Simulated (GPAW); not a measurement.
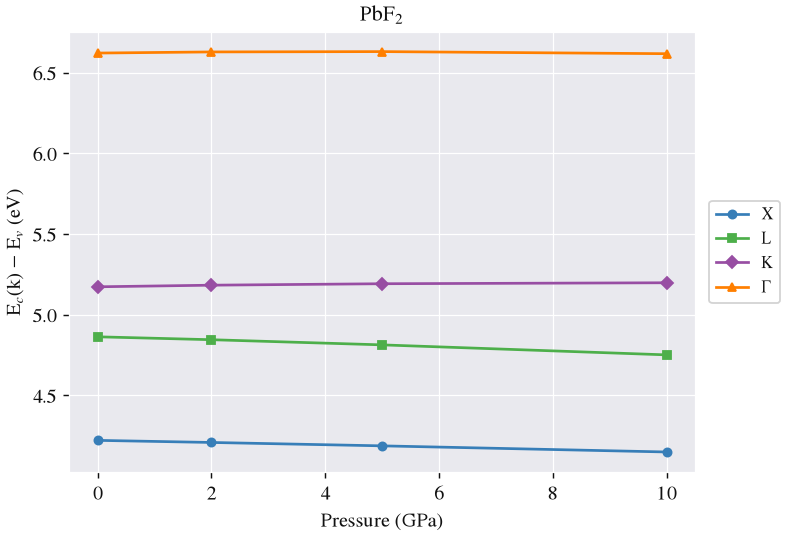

Lowest conduction level at each named k point, counted from the valence-band top at W.

System: fluorite-type PbF2, space group Fm-3m (No. 225), 3 atoms in the primitive cell. Cell and atoms are relaxed at each pressure; at 0 GPa, cubic a = 5.859 Å. Level of theory: PBEsol, PAW data sets generated in the run's folder for this functional, no spin polarisation, no spin-orbit coupling, 8×8×8 k mesh, 800 eV cutoff, Fermi-Dirac smearing of 0.05 eV; code GPAW 26.7.0.

How does each level move from 0 GPa to 10 GPa?

X falls by 0.07 eV, L falls by 0.11 eV, K rises by 0.03 eV and Γ stays within 0.01 eV.

What are the pressure coefficients?

Straight lines through the points have slopes of −7 at X, −11 at L, +2 at K and −1 at Γ (meV per GPa).

Which of these conduction levels is lowest, and does that change?

The lowest is the one at X, over the whole range, so among these points the gap stays indirect.

The values:
| pressure | X (eV) | L (eV) | K (eV) | Γ (eV) | volume (Å³/atom) |
| --- | --- | --- | --- | --- | --- |
| 0 GPa | 4.22 | 4.86 | 5.17 | 6.62 | 16.76 |
| 2 GPa | 4.21 | 4.84 | 5.18 | 6.63 | 16.40 |
| 5 GPa | 4.19 | 4.81 | 5.19 | 6.63 | 15.91 |
| 10 GPa | 4.15 | 4.75 | 5.20 | 6.62 | 15.22 |

Later steps reuse the first step's grids. Spin-orbit coupling is left out, which matters for Pb.

Run times: 4 timed runs behind this (PBEsol cell relaxation; inputs of 3 atoms) took 1.9 to 3 min of wall time each, on one thread of Arm Neoverse V1. The hosts were shared, so the times are rough.
